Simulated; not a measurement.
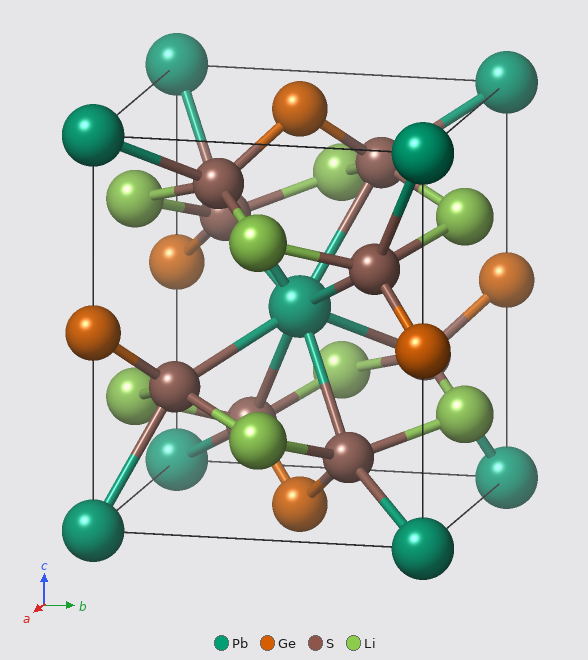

A ball-and-stick rendering, viewed slightly off an axis. One conventional unit cell is outlined, and atoms on its boundary appear in each equivalent place. Cell: a = 6.52 Å, b = 6.52 Å, c = 7.76 Å, α = 90.00°, β = 90.00°, γ = 90.00°.

About the cell: it is a measured structure from the Crystallography Open Database, and it is unrelaxed. An electronic-structure calculation with the program was run on it.

Q: Describe the arrangement of the atoms.

A: It has the composition Li₂GePbS₄. Its lattice is body-centred tetragonal, its space group I-42m (No. 121). Cell content 4 Li, 2 Ge, 2 Pb, 8 S; Z = 2. About every Pb there are eight S at about 3.1 to 3.2 Å. Ge is coordinated by four S in a tetrahedral arrangement at about 2.2 Å. S is linked to two Pb, two Li and one Ge (about 3.1 to 3.2 Å to Pb, 2.5 Å to Li, 2.2 Å to Ge). Li is coordinated by four S at about 2.5 Å. The bonds build a three-dimensional framework.

Setup: unnamed code, DFT, PAW plane waves, r2SCAN; a 500 eV plane-wave basis, k-points about 0.23 Å⁻¹ apart, cold smearing of 0.14 eV, no spin polarisation.

Q: Is it conducting or gapped at this level?

A: A semiconductor at this level, with a gap of 2.74 eV on the k-mesh.

Q: How are the electrons shared out in a Bader analysis?

A: Li +0.89 e; Ge +1.45 e; Pb +1.15 e; S -1.10 e.

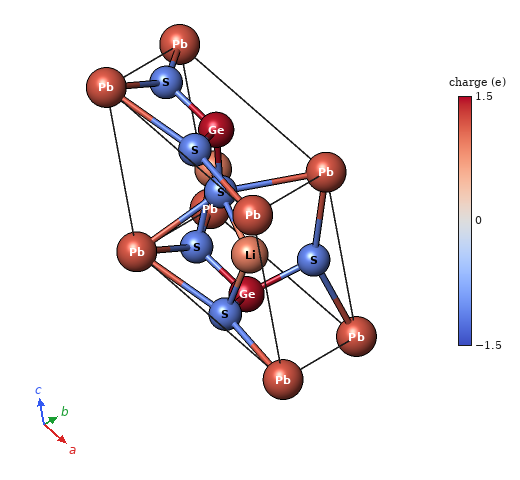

The atoms coloured by those charges. The run's cell of 8 atoms is drawn, so axes and origin can differ from the first picture.

Q: Is this an equilibrium geometry for the method given?

A: No. The largest force is 0.03 eV/Å, on S. The pressure is 0.7 GPa, so the cell would expand.

The run behind this (8 atoms in its input) took 77 s of wall time on one thread (processor not recorded). The program was a development build.
